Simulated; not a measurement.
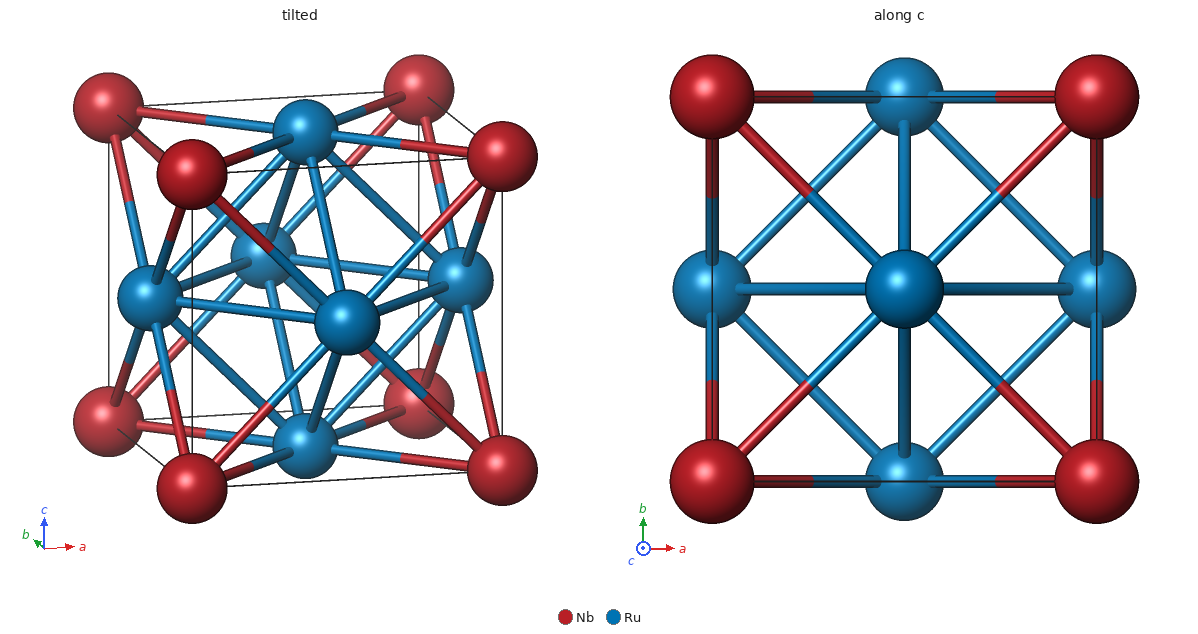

Ball-and-stick drawing of the structure, looking slightly off an axis and along the c axis. The lines enclose the conventional unit cell; boundary atoms appear with their images.

Describe the arrangement of the atoms.

- The solid is NbRu3.
- The symmetry is that of Pm-3m (No. 221), on a primitive cubic lattice.
- Among the common structure types it is Cu₃Au (L1₂) type.
- The cell has 4 atoms, namely 1 Nb, 3 Ru.
- Around each Nb lie twelve Ru in a cuboctahedral arrangement. Around each Ru lie eight Ru and four Nb in a cuboctahedral arrangement.
- The bonds build a three-dimensional framework.

Origin of the cell: a structure as deposited in the Crystallography Open Database. It was relaxed with DFT PBEsol, scalar-relativistic, plane waves, PAW under a constraint or pressure on the cell, so some stress remains.

At this level of theory the run's own cell isn't at rest (compressed, at 8 GPa), so its distances can differ from those at equilibrium, the more so the softer the solid.

The run behind this (4 atoms in its input) took 41 s on one thread of Arm Neoverse V1, with a peak memory of 0.43 GiB. Command: `dft run input.yaml --threads 1 --pin off --max-ram 2560MiB --backend cpu --events-out ev --progress --plain --runs-dir out`. The host was shared, so the time is rough. The program was a development build.
